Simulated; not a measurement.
**TiB: 7 runs along one coordinate**

System: TiB (F-43m, 2 atoms in the cell).
Method: DFT r2SCAN, scalar-relativistic, plane waves, PAW, no spin polarisation.

The 7 runs differ only in the geometry, by an even scaling of the cell at fixed fractional positions. The structure derives from an entry of the Crystallography Open Database.

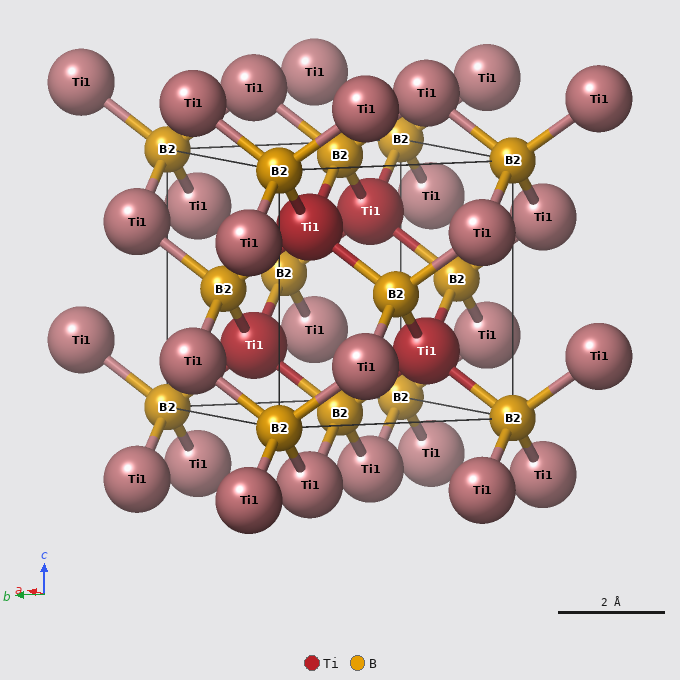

Figure 1. The structure of run 4 (ball-and-stick view of the cell 4 times as large as that of the calculation, set on its symmetry axes, seen at an oblique angle; neighbours outside the cell are drawn fainter; atoms are numbered from 1 in the order of the input). An atom can appear more than once, as a periodic image.

### Input of run 4
```yaml
crystal:
  lattice:
    - [0.0, 2.4517016352, 2.4517016352]
    - [2.4517016352, 0.0, 2.4517016352]
    - [2.4517016352, 2.4517016352, 0.0]
  atoms:
    - { symbol: Ti, position: [0.75, 0.75, 0.75] }
    - { symbol: B, position: [0.0, 0.0, 0.0] }
basis:
  ecutwfc: 500
kpoints:
  mp_grid: { grid: [14, 14, 14] }
hamiltonian:
  xc: r2scan
scf:
  occupations: { method: gaussian, width: 0.1 }
output:
  forces: true
  stress: true
  eigenvalues: true
```

Command:
```bash
dft run input.yaml --threads 1 --pin off --max-ram 2560MiB --backend cpu --events-out ev --progress --plain --runs-dir out
```

Lattice vectors (Å) and fractional positions of run 4:
```
   0.000000    2.451702    2.451702
   2.451702    0.000000    2.451702
   2.451702    2.451702    0.000000
Ti  0.750000  0.750000  0.750000
B   0.000000  0.000000  0.000000
```

Run 6 differs from it as follows:
```diff
-    - [0.0, 2.4517016352, 2.4517016352]
-    - [2.4517016352, 0.0, 2.4517016352]
-    - [2.4517016352, 2.4517016352, 0.0]
+    - [0.0, 2.5252962107, 2.5252962107]
+    - [2.5252962107, 0.0, 2.5252962107]
+    - [2.5252962107, 2.5252962107, 0.0]
```

### Results, with one run withheld

| run | volume per atom (Å³) | free energy per atom, from the lowest run given (meV) | pressure (GPa) |
| --- | --- | --- | --- |
| 1 | 13.369 | 82.80 | 16.86 |
| 2 | 13.825 | 42.31 | 11.73 |
| 3 | 14.281 | 15.44 | 7.26 |
| 4 | 14.737 | 0.42 | 3.38 |
| 5 | 15.648 | 0.00 | −2.94 |
| 6 | 16.104 | ? | ? |
| 7 | 16.712 | 38.72 | −8.43 |

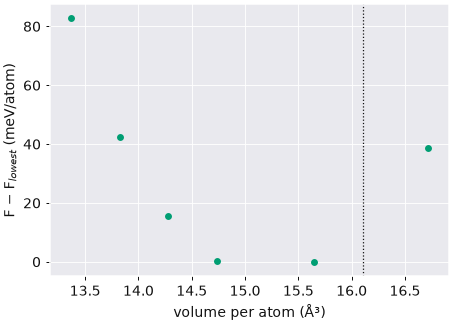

Figure 2. Free energy per atom of the runs given; the dotted line marks run 6.

Fit the runs given and predict run 6.

A cubic polynomial in V^(−2/3) (the Birch–Murnaghan form), fitted to the 6 runs given, misses them by at most 0.01 meV per atom. With x = V^(−2/3) − 0.16670 Å⁻², it reads F = 1.4147 + 3081.7 x + 4.1548e+05 x² − 5.4889e+05 x³ (meV per atom). At run 6 it gives 12.10 meV per atom, and the run itself gives 12.11. The slope of the fit gives a pressure −dF/dV of −5.51 GPa there, and the run prints −5.51 GPa. The fit has its minimum at 15.193 Å³ per atom, where V d²F/dV² gives 105 GPa: the bulk modulus at this level, since symmetry fixes the shape and the positions.

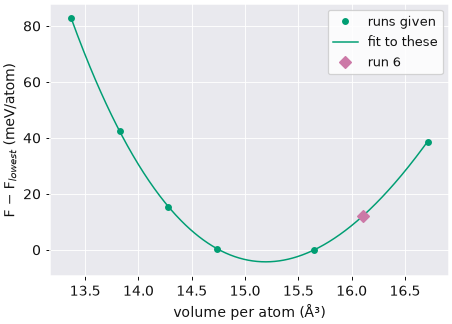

Figure 3. The fit and the withheld run.

### Output, shortened to warnings, some set-up lines, iterations and results (run 6)
```
Basis set: ecut = 500 eV, 869 PW (Γ), exchange–correlation on 108×108×108 points (64 copies of the dense FFT grid, shifted against one another)
Symmetry: 24 space group operations
k-points: 104 of 2744 (time reversal used)
Initial density: superposition of atomic densities (neutral atoms: chi_scale 0, normalization atom), corrected by the library's trained network
[...]
SCF iter   1: F=—  HF=-2659.506882 eV  |F-HF|=—  |Δ(HF+E_count)|=         —  Δρ=1.40e-2  dr2=6.64e-2  dr2_τ=8.75e-2  ethr=1.77e-3  ⟨swp⟩=4.5  Hψ=6125  notcnv=0
SCF iter   2: F=—  HF=-2659.523956 eV  |F-HF|=—  |Δ(HF+E_count)|=   1.71e-2  Δρ=4.52e-3  dr2=3.12e-3  dr2_τ=1.58e-3  ethr=4.43e-4  ⟨swp⟩=2.4  Hψ=3031  notcnv=0  defer=19
SCF iter   3: F=—  HF=-2659.525189 eV  |F-HF|=—  |Δ(HF+E_count)|=   1.23e-3  Δρ=2.42e-3  dr2=6.17e-4  dr2_τ=7.10e-5  ethr=2.08e-5  ⟨swp⟩=2.2  Hψ=1508  notcnv=0  defer=19
SCF iter   4: F=—  HF=-2659.525957 eV  |F-HF|=—  |Δ(HF+E_count)|=   7.67e-4  Δρ=2.19e-4  dr2=2.19e-5  dr2_τ=2.02e-6  ethr=4.11e-6  ⟨swp⟩=2.2  Hψ=1664  notcnv=0  defer=19
SCF iter   5: F=—  HF=-2659.525950 eV  |F-HF|=—  |Δ(HF+E_count)|=   6.39e-6  Δρ=6.33e-5  dr2=7.92e-7  dr2_τ=1.07e-7  ethr=1.46e-7  ⟨swp⟩=2.0  Hψ=1613  notcnv=0  defer=19
SCF iter   6: F=-2659.525950 eV  HF=-2659.525950 eV  |F-HF|=2.48e-8  |Δ(HF+E_count)|=   6.33e-8  Δρ=1.63e-5  dr2=5.29e-8  dr2_τ=5.48e-9  ethr=6.67e-10  ⟨swp⟩=6.0  Hψ=6034  …
SCF 1 converged in 6 iterations: F = -2659.525950 eV  dr2 = 5.29e-8
SCF converged after 6 iterations
Free energy (F): -2659.525950 eV
Harris-Foulkes:  -2659.525950 eV  (|F-HF|=2.48e-8)
Internal energy: -2659.516826 eV  (E = F + TS)
E sigma→0 (E₀):  -2659.521388 eV
Entropy (-TS):   -0.009124 eV (-4.562 meV/atom)
Fermi energy:    7.600438 eV
--- Per-component energies (eV) ---
  E_band       = -223.588688
  E_kinetic    = 315.317070
  E_local      = -1091.496898  (includes V_loc(G=0)·N_el)
  E_nonlocal   = 20.656746
  E_hartree    = 437.100880
  E_xc         = -121.780751
  E_vxc        = -170.290175  (∫ρ·V_xc dr)
  E_paw        = -1136.738715  (= ΣΔE_a)
  E_vpaw       = -182.881380  (= ΣTr[D̂ρ^β])
  E_aug_tail   = 0.000089  (compensation charges beyond the density's cutoff)
  E_vtau       = 10.912770  (kinetic-family band-sum trace: ∫τ·v_τ [+ j·A + Jᵃ·Aᵃ] dr)
  E_ewald      = -1082.303348
  E_core_change = -0.271899  (= ΣΔE_core)
  E_smearing   = -0.009124  (= −TS)
  E_closure    = -0.000000  (closes the sum)
  Σ components = -2659.525950   (vs F -2659.525950, Δ=0.00e0)
--- Forces (eV/Å), atoms counted from 1 ---
  atom   1  Ti     0.00000000    -0.00000000    -0.00000000
  atom   2  B     -0.00000000     0.00000000     0.00000000
  max |Σ_I F_I| component: 4.63e-16 eV/Å
--- Stress (GPa, compression-positive) ---
       -5.511463       0.000000      -0.000000
       -0.000000      -5.511463      -0.000000
       -0.000000      -0.000000      -5.511463
  P = ⅓ Tr σ = -5.5115 GPa (-55.115 kbar)
```

Time and hardware: 6 timed runs behind this (r2SCAN single point; inputs of 2 atoms) needed 6.7 to 8.8 s of wall time each (median 7.9 s), on one thread of AMD EPYC 7R43 (Zen 3). The hosts were shared, and the program was a development build.
